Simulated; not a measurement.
Consider AlN.

Input

```
crystal:
  lattice:
    - [3.3340509224, 0.0, 0.0]
    - [-1.6670254612, 2.8873727963, 0.0]
    - [0.0, 0.0, 4.2152960135]
  atoms:
    - { symbol: Al, position: [0.6666666667, 0.3333333333, 0.25] }
    - { symbol: Al, position: [0.3333333333, 0.6666666667, 0.75] }
    - { symbol: "N", position: [0.6666666667, 0.3333333333, 0.75] }
    - { symbol: "N", position: [0.3333333333, 0.6666666667, 0.25] }
hamiltonian:
  xc: pbesol
  pseudopotentials: { kind: paw }
kpoints:
  mp_grid: { grid: [9, 9, 7] }
scf:
  occupations: { method: fermi_dirac, width: 0.05 }
output:
  forces: true
  stress: true
  eigenvalues: true
  write_density: true
  write_potential: true
  elf: true
  volumetric_format: npy
```

Run with:

```sh
dft run input.yaml --threads 2 --pin off --max-ram 5632MiB --backend cpu --events-out ev --progress --plain --runs-dir out
```

Below, planes, directions and counts refer to the conventional cell (a = 3.33 Å, b = 3.33 Å, c = 4.22 Å, α = 90.00°, β = 90.00°, γ = 120.00°).

Space group P6₃/mmc; a cell that goes back to a database of computed crystals (as listed there, or changed since), not necessarily the ambient phase; computed pressure about −7 GPa in this cell.

Computed with Kohn-Sham DFT of a periodic cell, PBEsol, built-in PAW.

> Predict the valence pseudo-density and electron localisation function between the atoms.

Al–N (1.92 Å): ρ is about 0.64 e/Å³ halfway; the ELF peaks at about 0.90 in the valence shell of N, 0.8 Å from its nucleus, and is about 0.85 at the midpoint.

> Does the calculation make it a metal, or give it a gap?

It is gapped, with a Kohn–Sham gap of 3.0 eV on the k-point mesh (the band edges may lie off the mesh, which would make the gap smaller).

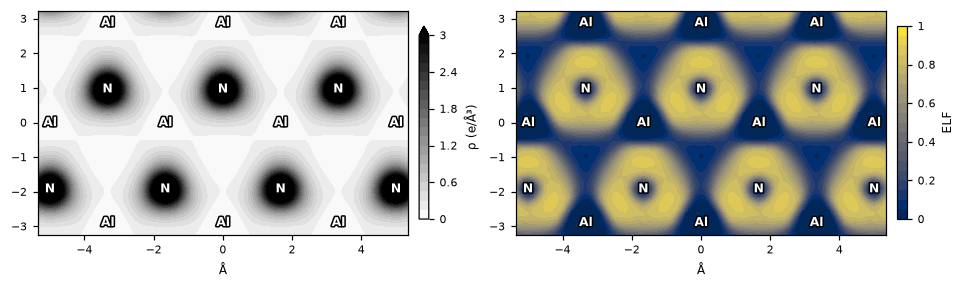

Computed valence pseudo-density and electron localisation function on the (001) plane of the conventional cell, in this order. 
